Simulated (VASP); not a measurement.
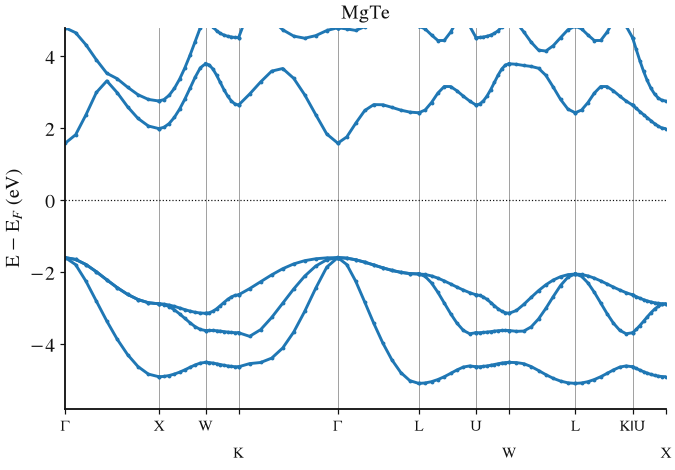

What does this figure show?

Band structure of zincblende MgTe, space group F-43m (No. 216), 2 atoms in the primitive cell (cubic a = 6.464 Å). Method: HSE06, VASP PAW PBE potentials, release 64 (Te, Mg), no spin polarisation, no spin-orbit coupling, 6×6×6 k mesh, 520 eV cutoff, Gaussian smearing of 0.02 eV (VASP 6.6.1). Energies are counted from the Fermi level, put mid-gap where there is a gap.

A wide-gap semiconductor or insulator. The gap along this path is 3.18 eV and direct: both edges lie at Γ. Three bands meet at the valence-band top at Γ: it is triply degenerate (spin aside). The top valence band spans 1.5 eV and the lowest conduction band 2.2 eV. The direct gaps are 5.28 eV at K, 6.94 eV at W and 5.28 eV at U.

The PAW data sets were made with another functional. Spin-orbit coupling is left out, which matters for Te. The usual form of MgTe is wurtzite or NiAs-type. The cell was derived from a database entry in an earlier step, so it needn't be the measured one.

Cost: the HSE06 band structure behind this (2 atoms in its input) needed 26 min of wall time on one MPI rank of Intel Xeon Platinum 8488C (Sapphire Rapids). Command: `mpirun -np 1 vasp_std > vasp.out`. The host was shared, so the time is rough.
